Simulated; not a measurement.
# Al8Ga7SbN16 (cell with a defect): what the fields show

```
Al Sb Ga N
1.0
    -6.33655    0.00000   -4.46314
     6.33655    0.00000   -4.46314
     0.00000   -6.33655    4.46314
Al Sb Ga N
8 1 7 16
Cartesian
  4.7221 -1.5625 -2.2731
  -1.6145 -4.7741 2.1899
  1.6059 -1.5538 -2.1900
  -4.7221 -1.5625 -2.2731
  1.6145 -4.7741 2.1899
  1.6059 -4.7828 -2.1900
  -1.6059 -1.5538 -2.1900
  -1.6059 -4.7828 -2.1900
  0.0000 -3.1683 -4.4631
  0.0000 -0.0413 -0.0017
  3.1270 -3.1683 0.0017
  -3.1270 -3.1683 0.0017
  -3.1683 0.0000 -4.4631
  3.1683 0.0000 -4.4631
  0.0000 -3.1683 0.0000
  0.0000 -6.2953 -0.0017
  4.5558 -3.1683 -1.3176
  -1.5981 -6.3117 3.3163
  1.5594 -3.1683 -1.1716
  -4.5558 -3.1683 -1.3176
  1.5981 -6.3117 3.3163
  1.5980 -0.0248 -5.6099
  -1.5594 -3.1683 -1.1716
  -1.5980 -0.0248 -5.6099
  0.0000 -1.6088 -7.7547
  0.0000 -4.7277 1.1717
  3.1435 -1.5702 -3.3163
  -3.1435 -1.5702 -3.3163
  -3.1434 -4.7664 -3.3163
  3.1434 -4.7664 -3.3163
  0.0000 -1.3875 -3.1456
  0.0000 -4.9490 -3.1456
```

The calculation used DFT PBE, scalar-relativistic, plane waves, PAW.

Core electrons are frozen (PAW), and the valence fields are smoothed inside the atomic spheres.

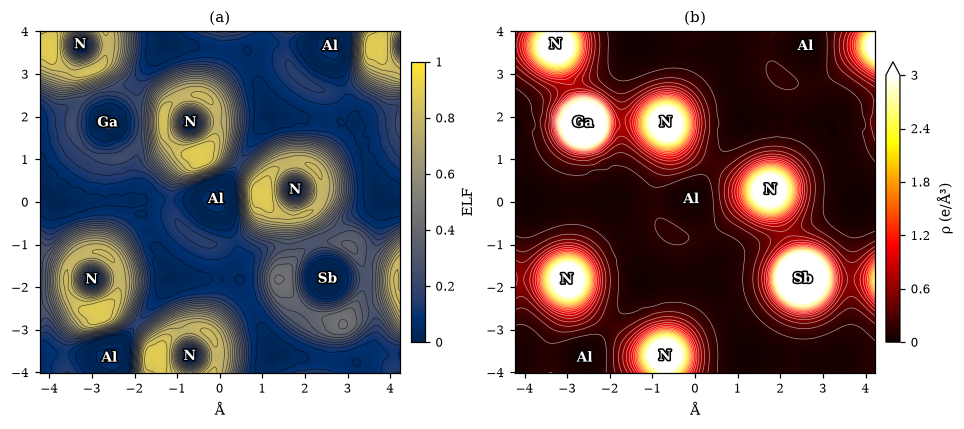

Figure 1. (a) ELF; (b) valence electron density on the (100) plane of the calculation cell.

> What does the map show?

Atoms in the plane: Al, Sb, Ga and N. Al–N (1.88 Å): the density is about 0.7 e/Å³ at the midpoint; the ELF peaks at about 0.90 between the atoms; a polar covalent bond. Ga–N (1.94 Å): ρ is about 0.74 e/Å³ halfway; the ELF peaks at about 0.85 in the valence shell of N, 0.6 Å from its nucleus, and is about 0.50 at the midpoint. Sb–N (2.22 Å): the density is about 0.58 e/Å³ at the midpoint; the ELF peaks at about 0.80 in the valence shell of N, 0.6 Å from its nucleus, and is about 0.35 at the midpoint. Between the atoms the lowest density in this plane is 0.02 e/Å³.

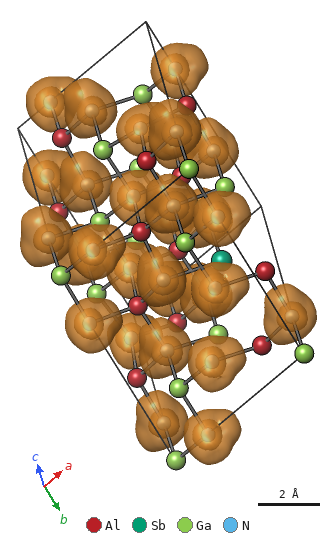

Figure 2. Isosurface of the electron localisation function at 0.75 (orange), seen at an oblique angle. Only the valence region is drawn (cores and ρ < 0.01 e/Å³ removed). Sticks mark near contacts.

> Where are the electrons localised?

The surface consists of 16 regions on N in which the atom's valence shell and bonds are merged, counted in one cell of 32 atoms. Regions shared between cells count once.

> Metal or insulator at this level of theory?

It is gapped, with a Kohn–Sham gap of 0.90 eV at the computed k-points (the band edges may lie off the mesh, which would make the gap smaller).

Timing: the PBE relaxation behind this (32 atoms in its input) took 59 s of wall time on 4 threads (processor not recorded). Launch command: `dft run input.yaml --threads 4 --pin off --max-ram 6144MiB --backend cpu --events-out ev --progress --plain --runs-dir out`. The program was a development build.
